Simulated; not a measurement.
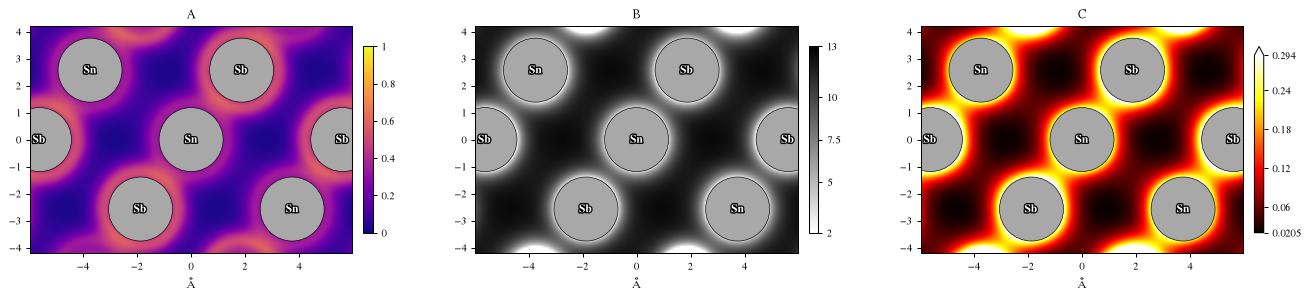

SnSb: 3 fields on the (110) plane of the conventional cell, with unlabelled colour scales. Grey discs cover the atomic cores.

Space group R-3m; changed on purpose from its base cell (strained and moved within a subgroup); computed pressure about −3 GPa in this cell; computed without spin polarisation.

All numbers below come from DFT PBE, scalar-relativistic, plane waves, PAW.

Input file:

```
crystal:
  lattice:
    - [0.0613, 3.21074075, 3.21074075]
    - [3.21074075, 0.0613, 3.21074075]
    - [3.21074075, 3.21074075, 0.0613]
  atoms:
    - { symbol: Sn, position: [0.0, 0.0, 0.0] }
    - { symbol: Sb, position: [0.5, 0.5, 0.5] }
basis:
  ecutwfc: 420
kpoints:
  mp_grid: { grid: [12, 12, 12] }
hamiltonian:
  xc: pbe
scf:
  occupations: { method: gaussian, width: 0.1 }
output:
  forces: true
  stress: true
  eigenvalues: true
  write_density: true
  write_potential: true
  elf: true
  volumetric_format: npy
```

Run with:

```sh
dft run input.yaml --threads 1 --pin off --max-ram 1331MiB --backend cpu --events-out ev --progress --plain --runs-dir out
```

Below, planes, directions and counts refer to the conventional cell (a = 4.45 Å, b = 4.45 Å, c = 11.23 Å, α = 90.00°, β = 90.00°, γ = 120.00°).

Q: The panels show electron localisation function, electrostatic potential energy of an electron and valence pseudo-density in some order. Assign them.

A: Panel A: electron localisation function. Panel B: electrostatic potential energy of an electron (low next to the atoms, rising into the space between them). Panel C: valence pseudo-density. From the grid: Sn–Sb (3.18 Å): ρ at the midpoint is about 0.21 e/Å³; the ELF is about 0.55 at the midpoint.

The PBE single point behind this (2 atoms in its input) took 39 s of wall time on one thread (processor not recorded). The program was a development build.
